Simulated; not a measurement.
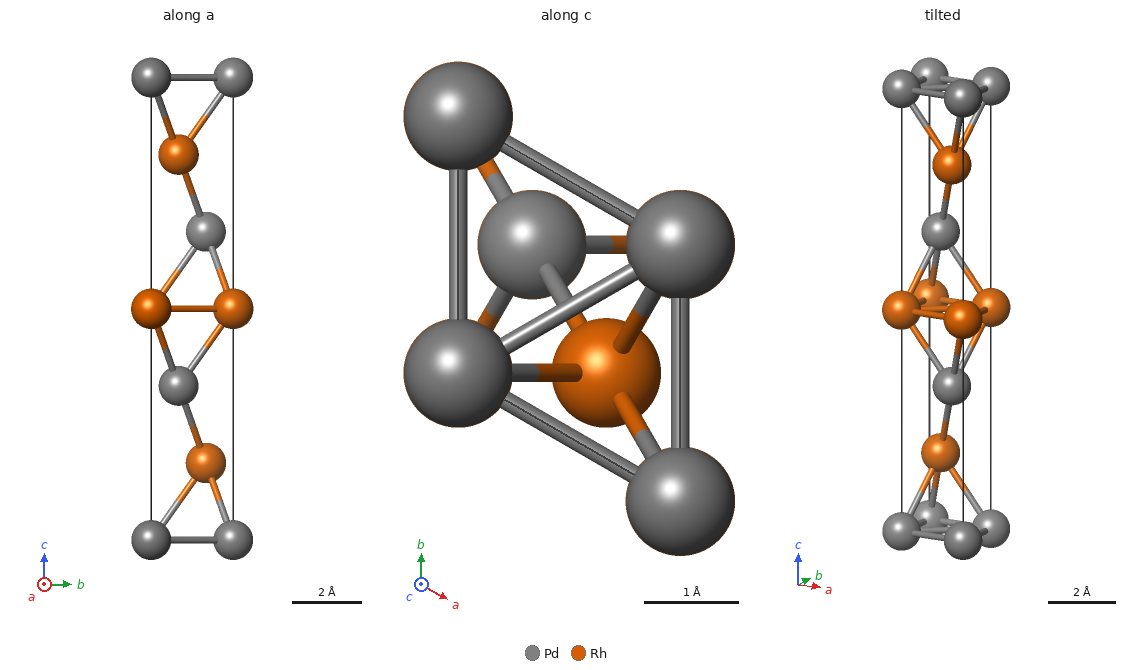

A ball-and-stick rendering, viewed along the a axis, along the c axis and slightly off an axis. The edges of the conventional unit cell are marked.

Cell constants: a = 2.758 Å, b = 2.758 Å, c = 13.486 Å, α = 90.00°, β = 90.00°, γ = 120.00°.

The bonds drawn are Pd–Pd up to 3.09 Å, Pd–Rh up to 3.09 Å, Rh–Rh up to 3.09 Å (cut-off distances).

What is the chemical formula?

Answer. PdRh. The cell holds 3 Pd, 3 Rh, counting shared atoms by their share.

What are the crystal system and the lattice centring?

Answer. Rhombohedral (trigonal R) lattice; the crystal system is trigonal.

How do the bonded atoms link up through the crystal?

Answer. The bonds build a three-dimensional framework.

The model was built from a structure listed in the Materials Project. Earlier steps of the study may have refined or changed the cell and positions. It was the input of a calculation with the program.

Time and hardware: the PBE single point behind this (2 atoms in its input) took 2.1 s (wall time) on one thread (processor not recorded). Command: `dft run input.yaml --threads 1 --pin off --max-ram 1331MiB --backend cpu --events-out ev --progress --plain --runs-dir out`. The program was a development build.
